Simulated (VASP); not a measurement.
**Run report: ZnCo₃C, optical-spectrum calculation (part 4 of 5)**

ZnCo₃C (Pm-3m, 5 atoms in the cell); Kohn-Sham DFT of a periodic cell, PBE, DFT+U, VASP PAW PBE potentials, materialsproject, spin-polarised (VASP 6.6.1); cutoff 520 eV, 7×7×7 k-mesh, fermi-dirac of 0.1 eV, collinear spins. The structure derives from a Materials Project entry.

Geometry of the input (Å; fractional positions):
```
3.7270  0.0000  0.0000
0.0000  3.7270  0.0000
0.0000  0.0000  3.7270
Zn 0.0000  0.0000  0.0000
Co 0.5000  0.0000  0.5000
Co 0.0000  0.5000  0.5000
Co 0.5000  0.5000  0.0000
C  0.5000  0.5000  0.5000
```

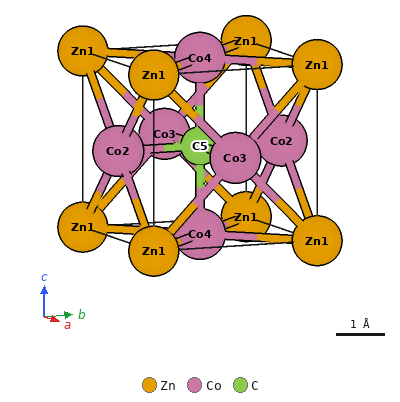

Fig. 1: The structure (ball-and-stick view of the cell of the calculation, seen slightly off an axis; atoms are numbered from 1 in the order of the input).

## Parts of OUTCAR, continued
```
    46.89736     0.69467     0.69467     0.69467     0.00000    -0.00000     0.00000
    47.49861     0.70825     0.70825     0.70825     0.00000    -0.00000     0.00000
    48.09986     0.71875     0.71875     0.71875     0.00000    -0.00000     0.00000
    48.70111     0.72780     0.72780     0.72780     0.00000    -0.00000     0.00000
    49.30236     0.73715     0.73715     0.73715     0.00000    -0.00000     0.00000
    49.90360     0.74549     0.74549     0.74549     0.00000    -0.00000     0.00000
    50.50485     0.75356     0.75356     0.75356     0.00000    -0.00000     0.00000
    51.10610     0.76108     0.76108     0.76108     0.00000    -0.00000     0.00000
    51.70735     0.76817     0.76817     0.76817     0.00000    -0.00000     0.00000
    52.30860     0.77487     0.77487     0.77487     0.00000    -0.00000     0.00000
    52.90984     0.78123     0.78123     0.78123     0.00000    -0.00000     0.00000
    53.51109     0.78728     0.78728     0.78728     0.00000    -0.00000     0.00000
    54.11234     0.79304     0.79304     0.79304     0.00000    -0.00000     0.00000
    54.71359     0.79854     0.79854     0.79854     0.00000    -0.00000     0.00000
    55.31484     0.80379     0.80379     0.80379     0.00000    -0.00000     0.00000
    55.91609     0.80881     0.80881     0.80881     0.00000    -0.00000     0.00000
    56.51733     0.81362     0.81362     0.81362     0.00000    -0.00000     0.00000
    57.11858     0.81823     0.81823     0.81823     0.00000    -0.00000     0.00000
    57.71983     0.82266     0.82266     0.82266     0.00000    -0.00000     0.00000
    58.32108     0.82690     0.82690     0.82690     0.00000    -0.00000     0.00000
    58.92233     0.83099     0.83099     0.83099     0.00000    -0.00000     0.00000
    59.52358     0.83492     0.83492     0.83492     0.00000    -0.00000     0.00000

  frequency dependent IMAGINARY DIELECTRIC FUNCTION (independent particle, no local field effects) current-current
     E(ev)      X         Y         Z        XY        YZ        ZX
  --------------------------------------------------------------------------------------------------------------
     0.00000   151.20344   151.20344   151.20344     0.00000     0.00000     0.00000
     0.60125     9.37251     9.37251     9.37251    -0.00000    -0.00000    -0.00000
     1.20250    18.79990    18.79990    18.79990    -0.00000    -0.00000     0.00000
     1.80374    10.85130    10.85130    10.85130     0.00000     0.00000    -0.00000
     2.40499     9.98595     9.98595     9.98595     0.00000     0.00000     0.00000
     3.00624     8.85087     8.85087     8.85087    -0.00000    -0.00000    -0.00000
     3.60749    11.00164    11.00164    11.00164     0.00000    -0.00000     0.00000
     4.20874    10.85926    10.85926    10.85926    -0.00000    -0.00000    -0.00000
     4.80999    11.82390    11.82390    11.82390     0.00000     0.00000     0.00000
     5.41123     9.66654     9.66654     9.66654    -0.00000    -0.00000    -0.00000
     6.01248     9.20607     9.20607     9.20607    -0.00000     0.00000     0.00000
     6.61373     7.09780     7.09780     7.09780    -0.00000     0.00000    -0.00000
     7.21498     4.68246     4.68246     4.68246    -0.00000    -0.00000     0.00000
     7.81623     4.49894     4.49894     4.49894     0.00000     0.00000    -0.00000
     8.41748     3.75282     3.75282     3.75282     0.00000     0.00000     0.00000
     9.01872     3.77475     3.77475     3.77475     0.00000     0.00000    -0.00000
     9.61997     3.14480     3.14480     3.14480    -0.00000    -0.00000     0.00000
    10.22122     2.33743     2.33743     2.33743     0.00000     0.00000     0.00000
    10.82247     2.48144     2.48144     2.48144    -0.00000    -0.00000    -0.00000
    11.42372     2.40935     2.40935     2.40935    -0.00000     0.00000    -0.00000
    12.02496     2.24721     2.24721     2.24721    -0.00000     0.00000     0.00000
    12.62621     2.03484     2.03484     2.03484     0.00000     0.00000     0.00000
    13.22746     1.70046     1.70046     1.70046     0.00000     0.00000     0.00000
    13.82871     1.57705     1.57705     1.57705     0.00000     0.00000     0.00000
    14.42996     1.50210     1.50210     1.50210    -0.00000    -0.00000    -0.00000
    15.03121     1.15069     1.15069     1.15069    -0.00000    -0.00000    -0.00000
    15.63245     1.14872     1.14872     1.14872    -0.00000     0.00000    -0.00000
    16.23370     1.07775     1.07775     1.07775     0.00000    -0.00000     0.00000
    16.83495     0.90229     0.90229     0.90229     0.00000    -0.00000     0.00000
    17.43620     0.67075     0.67075     0.67075    -0.00000     0.00000     0.00000
    18.03745     0.76864     0.76864     0.76864     0.00000     0.00000     0.00000
    18.63870     0.75372     0.75372     0.75372    -0.00000    -0.00000     0.00000
    19.23994     0.87367     0.87367     0.87367     0.00000    -0.00000     0.00000
    19.84119     0.75008     0.75008     0.75008    -0.00000     0.00000     0.00000
    20.44244     0.76192     0.76192     0.76192     0.00000     0.00000     0.00000
    21.04369     1.01998     1.01998     1.01998     0.00000     0.00000     0.00000
    21.64494     1.15066     1.15066     1.15066    -0.00000    -0.00000    -0.00000
    22.24618     1.12220     1.12220     1.12220     0.00000    -0.00000    -0.00000
    22.84743     0.95024     0.95024     0.95024     0.00000     0.00000     0.00000
    23.44868     0.86160     0.86160     0.86160     0.00000     0.00000     0.00000
    24.04993     0.70421     0.70421     0.70421     0.00000     0.00000    -0.00000
    24.65118     0.80394     0.80394     0.80394     0.00000     0.00000    -0.00000
    25.25243     0.69225     0.69225     0.69225     0.00000    -0.00000     0.00000
    25.85367     0.70045     0.70045     0.70045    -0.00000     0.00000     0.00000
    26.45492     0.58505     0.58505     0.58505     0.00000     0.00000    -0.00000
    27.05617     0.46507     0.46507     0.46507     0.00000    -0.00000     0.00000
    27.65742     0.42134     0.42134     0.42134     0.00000    -0.00000     0.00000
    28.25867     0.48294     0.48294     0.48294    -0.00000    -0.00000     0.00000
    28.85992     0.47817     0.47817     0.47817    -0.00000     0.00000     0.00000
    29.46116     0.42774     0.42774     0.42774    -0.00000    -0.00000    -0.00000
    30.06241     0.40136     0.40136     0.40136    -0.00000    -0.00000    -0.00000
    30.66366     0.35624     0.35624     0.35624    -0.00000     0.00000    -0.00000
    31.26491     0.39012     0.39012     0.39012     0.00000     0.00000    -0.00000
    31.86616     0.41484     0.41484     0.41484    -0.00000    -0.00000     0.00000
    32.46740     0.34517     0.34517     0.34517     0.00000     0.00000    -0.00000
    33.06865     0.33956     0.33956     0.33956     0.00000     0.00000    -0.00000
    33.66990     0.34156     0.34156     0.34156    -0.00000     0.00000    -0.00000
    34.27115     0.32046     0.32046     0.32046    -0.00000     0.00000    -0.00000
    34.87240     0.30423     0.30423     0.30423     0.00000     0.00000    -0.00000
    35.47365     0.26976     0.26976     0.26976     0.00000    -0.00000     0.00000
    36.07489     0.22649     0.22649     0.22649    -0.00000    -0.00000     0.00000
    36.67614     0.21074     0.21074     0.21074     0.00000     0.00000     0.00000
    37.27739     0.20227     0.20227     0.20227     0.00000     0.00000     0.00000
    37.87864     0.14613     0.14613     0.14613    -0.00000     0.00000     0.00000
    38.47989     0.11266     0.11266     0.11266    -0.00000     0.00000     0.00000
    39.08114     0.10082     0.10082     0.10082     0.00000     0.00000     0.00000
    39.68238     0.08062     0.08062     0.08062    -0.00000     0.00000    -0.00000
    40.28363     0.06757     0.06757     0.06757     0.00000    -0.00000    -0.00000
    40.88488     0.04327     0.04327     0.04327     0.00000     0.00000     0.00000
    41.48613     0.02570     0.02570     0.02570     0.00000    -0.00000     0.00000
    42.08738     0.01864     0.01864     0.01864     0.00000     0.00000     0.00000
    42.68862     0.01247     0.01247     0.01247     0.00000    -0.00000     0.00000
    43.28987     0.01185     0.01185     0.01185    -0.00000    -0.00000    -0.00000
    43.89112     0.01062     0.01062     0.01062     0.00000     0.00000     0.00000
    44.49237     0.00531     0.00531     0.00531    -0.00000    -0.00000    -0.00000
    45.09362     0.01273     0.01273     0.01273    -0.00000    -0.00000    -0.00000
    45.69487     0.00853     0.00853     0.00853     0.00000     0.00000     0.00000
    46.29611     0.00631     0.00631     0.00631    -0.00000     0.00000    -0.00000
    46.89736     0.00139     0.00139     0.00139     0.00000    -0.00000    -0.00000
    47.49861     0.00075     0.00075     0.00075     0.00000    -0.00000    -0.00000
    48.09986     0.00075     0.00075     0.00075     0.00000    -0.00000    -0.00000
    48.70111     0.00087     0.00087     0.00087    -0.00000     0.00000    -0.00000
    49.30236     0.00066     0.00066     0.00066     0.00000    -0.00000    -0.00000
    49.90360     0.00020     0.00020     0.00020    -0.00000    -0.00000    -0.00000
    50.50485     0.00016     0.00016     0.00016    -0.00000     0.00000    -0.00000
    51.10610     0.00014     0.00014     0.00014    -0.00000     0.00000    -0.00000
    51.70735     0.00012     0.00012     0.00012    -0.00000     0.00000    -0.00000
    52.30860     0.00011     0.00011     0.00011    -0.00000     0.00000    -0.00000
    52.90984     0.00010     0.00010     0.00010    -0.00000     0.00000    -0.00000
    53.51109     0.00009     0.00009     0.00009    -0.00000     0.00000    -0.00000
    54.11234     0.00009     0.00009     0.00009    -0.00000     0.00000    -0.00000
    54.71359     0.00008     0.00008     0.00008    -0.00000     0.00000    -0.00000
    55.31484     0.00007     0.00007     0.00007    -0.00000     0.00000    -0.00000
    55.91609     0.00007     0.00007     0.00007    -0.00000     0.00000    -0.00000
    56.51733     0.00006     0.00006     0.00006    -0.00000     0.00000    -0.00000
    57.11858     0.00006     0.00006     0.00006    -0.00000     0.00000    -0.00000
    57.71983     0.00005     0.00005     0.00005    -0.00000     0.00000    -0.00000
    58.32108     0.00005     0.00005     0.00005    -0.00000     0.00000    -0.00000
    58.92233     0.00005     0.00005     0.00005    -0.00000     0.00000    -0.00000
    59.52358     0.00004     0.00004     0.00004    -0.00000     0.00000    -0.00000

  frequency dependent      REAL DIELECTRIC FUNCTION (independent particle, no local field effects) current-current
     E(ev)        X           Y           Z          XY          YZ          ZX
  --------------------------------------------------------------------------------------------------------------
     0.00000    10.50530    10.50530    10.50530    -0.00000    -0.00000    -0.00000
     0.60125    22.10917    22.10917    22.10917    -0.00000     0.00000     0.00000
     1.20250    20.28219    20.28219    20.28219    -0.00000    -0.00000     0.00000
     1.80374     7.49701     7.49701     7.49701    -0.00000    -0.00000     0.00000
     2.40499     6.63124     6.63124     6.63124    -0.00000    -0.00000    -0.00000
     3.00624     9.63580     9.63580     9.63580    -0.00000    -0.00000    -0.00000
     3.60749     4.90778     4.90778     4.90778     0.00000     0.00000    -0.00000
     4.20874     4.72072     4.72072     4.72072    -0.00000    -0.00000    -0.00000
     4.80999     1.16886     1.16886     1.16886     0.00000     0.00000    -0.00000
     5.41123     0.27047     0.27047     0.27047    -0.00000     0.00000    -0.00000
     6.01248    -1.09201    -1.09201    -1.09201     0.00000     0.00000     0.00000
     6.61373    -2.51503    -2.51503    -2.51503     0.00000    -0.00000     0.00000
     7.21498    -1.93057    -1.93057    -1.93057     0.00000     0.00000    -0.00000
     7.81623    -1.75989    -1.75989    -1.75989     0.00000     0.00000     0.00000
     8.41748    -0.87969    -0.87969    -0.87969    -0.00000    -0.00000     0.00000
     9.01872    -0.99693    -0.99693    -0.99693     0.00000     0.00000     0.00000
     9.61997    -1.24909    -1.24909    -1.24909     0.00000     0.00000    -0.00000
    10.22122    -0.90872    -0.90872    -0.90872    -0.00000    -0.00000    -0.00000
    10.82247    -0.67990    -0.67990    -0.67990     0.00000     0.00000    -0.00000
    11.42372    -0.57758    -0.57758    -0.57758     0.00000     0.00000    -0.00000
    12.02496    -0.60968    -0.60968    -0.60968     0.00000     0.00000     0.00000
    12.62621    -0.52575    -0.52575    -0.52575     0.00000     0.00000    -0.00000
    13.22746    -0.52445    -0.52445    -0.52445    -0.00000    -0.00000     0.00000
    13.82871    -0.54355    -0.54355    -0.54355     0.00000     0.00000    -0.00000
    14.42996    -0.41367    -0.41367    -0.41367    -0.00000    -0.00000    -0.00000
    15.03121    -0.32137    -0.32137    -0.32137     0.00000     0.00000    -0.00000
    15.63245    -0.27948    -0.27948    -0.27948     0.00000     0.00000    -0.00000
    16.23370    -0.23233    -0.23233    -0.23233    -0.00000    -0.00000    -0.00000
    16.83495    -0.14542    -0.14542    -0.14542     0.00000     0.00000     0.00000
    17.43620     0.03900     0.03900     0.03900     0.00000     0.00000     0.00000
    18.03745     0.21226     0.21226     0.21226     0.00000     0.00000     0.00000
    18.63870     0.38163     0.38163     0.38163    -0.00000    -0.00000    -0.00000
    19.23994     0.34173     0.34173     0.34173     0.00000     0.00000    -0.00000
    19.84119     0.42925     0.42925     0.42925     0.00000     0.00000     0.00000
    20.44244     0.57334     0.57334     0.57334     0.00000    -0.00000     0.00000
    21.04369     0.65187     0.65187     0.65187     0.00000     0.00000     0.00000
    21.64494     0.48360     0.48360     0.48360     0.00000     0.00000     0.00000
    22.24618     0.20013     0.20013     0.20013    -0.00000     0.00000     0.00000
    22.84743     0.17852     0.17852     0.17852    -0.00000     0.00000    -0.00000
    23.44868     0.12535     0.12535     0.12535     0.00000     0.00000    -0.00000
    24.04993     0.25735     0.25735     0.25735     0.00000     0.00000    -0.00000
    24.65118     0.26272     0.26272     0.26272    -0.00000     0.00000     0.00000
    25.25243     0.17888     0.17888     0.17888    -0.00000    -0.00000     0.00000
    25.85367     0.28684     0.28684     0.28684    -0.00000     0.00000     0.00000
    26.45492     0.06442     0.06442     0.06442    -0.00000    -0.00000    -0.00000
    27.05617     0.23127     0.23127     0.23127     0.00000     0.00000    -0.00000
    27.65742     0.28086     0.28086     0.28086     0.00000     0.00000    -0.00000
    28.25867     0.38247     0.38247     0.38247     0.00000     0.00000     0.00000
    28.85992     0.30267     0.30267     0.30267    -0.00000     0.00000    -0.00000
    29.46116     0.34923     0.34923     0.34923     0.00000     0.00000    -0.00000
    30.06241     0.35667     0.35667     0.35667     0.00000     0.00000    -0.00000
    30.66366     0.37587     0.37587     0.37587     0.00000     0.00000     0.00000
    31.26491     0.43909     0.43909     0.43909    -0.00000     0.00000     0.00000
    31.86616     0.36907     0.36907     0.36907    -0.00000     0.00000    -0.00000
    32.46740     0.37018     0.37018     0.37018     0.00000     0.00000    -0.00000
    33.06865     0.43214     0.43214     0.43214    -0.00000    -0.00000     0.00000
    33.66990     0.43164     0.43164     0.43164     0.00000    -0.00000     0.00000
    34.27115     0.41883     0.41883     0.41883    -0.00000    -0.00000     0.00000
    34.87240     0.41018     0.41018     0.41018     0.00000    -0.00000     0.00000
    35.47365     0.37039     0.37039     0.37039    -0.00000     0.00000    -0.00000
    36.07489     0.40785     0.40785     0.40785    -0.00000    -0.00000    -0.00000
    36.67614     0.42112     0.42112     0.42112     0.00000     0.00000    -0.00000
    37.27739     0.40158     0.40158     0.40158     0.00000     0.00000    -0.00000
    37.87864     0.41426     0.41426     0.41426    -0.00000     0.00000    -0.00000
    38.47989     0.44126     0.44126     0.44126     0.00000     0.00000    -0.00000
    39.08114     0.45954     0.45954     0.45954     0.00000     0.00000    -0.00000
    39.68238     0.48563     0.48563     0.48563     0.00000     0.00000    -0.00000
    40.28363     0.50600     0.50600     0.50600     0.00000     0.00000     0.00000
    40.88488     0.51236     0.51236     0.51236    -0.00000    -0.00000    -0.00000
    41.48613     0.55490     0.55490     0.55490     0.00000     0.00000    -0.00000
    42.08738     0.57388     0.57388     0.57388     0.00000     0.00000    -0.00000
    42.68862     0.59919     0.59919     0.59919     0.00000     0.00000    -0.00000
    43.28987     0.61850     0.61850     0.61850    -0.00000     0.00000    -0.00000
    43.89112     0.63586     0.63586     0.63586     0.00000     0.00000    -0.00000
    44.49237     0.65150     0.65150     0.65150     0.00000     0.00000    -0.00000
    45.09362     0.66581     0.66581     0.66581     0.00000     0.00000    -0.00000
    45.69487     0.67268     0.67268     0.67268    -0.00000     0.00000    -0.00000
    46.29611     0.68456     0.68456     0.68456     0.00000     0.00000    -0.00000
    46.89736     0.69602     0.69602     0.69602     0.00000     0.00000    -0.00000
    47.49861     0.70956     0.70956     0.70956     0.00000     0.00000    -0.00000
    48.09986     0.72003     0.72003     0.72003     0.00000     0.00000    -0.00000
    48.70111     0.72905     0.72905     0.72905     0.00000     0.00000    -0.00000
    49.30236     0.73836     0.73836     0.73836     0.00000     0.00000    -0.00000
    49.90360     0.74668     0.74668     0.74668     0.00000     0.00000    -0.00000
    50.50485     0.75472     0.75472     0.75472     0.00000     0.00000    -0.00000
    51.10610     0.76221     0.76221     0.76221     0.00000     0.00000    -0.00000
    51.70735     0.76927     0.76927     0.76927     0.00000     0.00000    -0.00000
    52.30860     0.77595     0.77595     0.77595     0.00000     0.00000    -0.00000
    52.90984     0.78228     0.78228     0.78228     0.00000     0.00000    -0.00000
    53.51109     0.78831     0.78831     0.78831     0.00000     0.00000    -0.00000
    54.11234     0.79404     0.79404     0.79404     0.00000     0.00000    -0.00000
    54.71359     0.79952     0.79952     0.79952     0.00000     0.00000    -0.00000
    55.31484     0.80475     0.80475     0.80475     0.00000     0.00000    -0.00000
    55.91609     0.80975     0.80975     0.80975     0.00000     0.00000    -0.00000
    56.51733     0.81454     0.81454     0.81454     0.00000     0.00000    -0.00000
    57.11858     0.81913     0.81913     0.81913     0.00000     0.00000    -0.00000
    57.71983     0.82354     0.82354     0.82354     0.00000     0.00000    -0.00000
    58.32108     0.82777     0.82777     0.82777     0.00000     0.00000    -0.00000
    58.92233     0.83183     0.83183     0.83183     0.00000     0.00000    -0.00000
    59.52358     0.83574     0.83574     0.83574     0.00000     0.00000    -0.00000

 total charge

# of ion       s       p       d       tot
------------------------------------------
    1        0.612   0.507   9.744  10.863
    2        0.471   0.660   7.414   8.546
    3        0.471   0.660   7.414   8.546
    4        0.471   0.660   7.414   8.546
    5        0.879   1.629   0.000   2.508
--------------------------------------------------
tot          2.905   4.116  31.987  39.008

 magnetization (x)

# of ion       s       p       d       tot
------------------------------------------
    1       -0.034  -0.074   0.008  -0.101
    2        0.021   0.007   1.983   2.011
    3        0.021   0.007   1.983   2.011
    4        0.021   0.007   1.983   2.011
    5        0.005   0.118   0.000   0.122
--------------------------------------------------
tot          0.035   0.064   5.956   6.054
```

## CONTCAR
```
Zn Co C
   1.00000000000000
     3.7269543600000001    0.0000000000000000    0.0000000000000000
     0.0000000000000000    3.7269543600000001    0.0000000000000000
     0.0000000000000000    0.0000000000000000    3.7269543600000001
  Zn              Co              C
     1     3     1
Direct
     0.0000000000000000    0.0000000000000000    0.0000000000000000
     0.5000000000000000    0.0000000000000000    0.5000000000000000
     0.0000000000000000    0.5000000000000000    0.5000000000000000
     0.5000000000000000    0.5000000000000000    0.0000000000000000
     0.5000000000000000    0.5000000000000000    0.5000000000000000

  0.00000000E+00  0.00000000E+00  0.00000000E+00
  0.00000000E+00  0.00000000E+00  0.00000000E+00
  0.00000000E+00  0.00000000E+00  0.00000000E+00
  0.00000000E+00  0.00000000E+00  0.00000000E+00
  0.00000000E+00  0.00000000E+00  0.00000000E+00
```

Time and hardware: the VASP run behind this (5 atoms in its input) took 2.2 min of wall time on one MPI rank of Intel Xeon Platinum 8375C (Ice Lake). The host was shared with other jobs, which can slow a run.
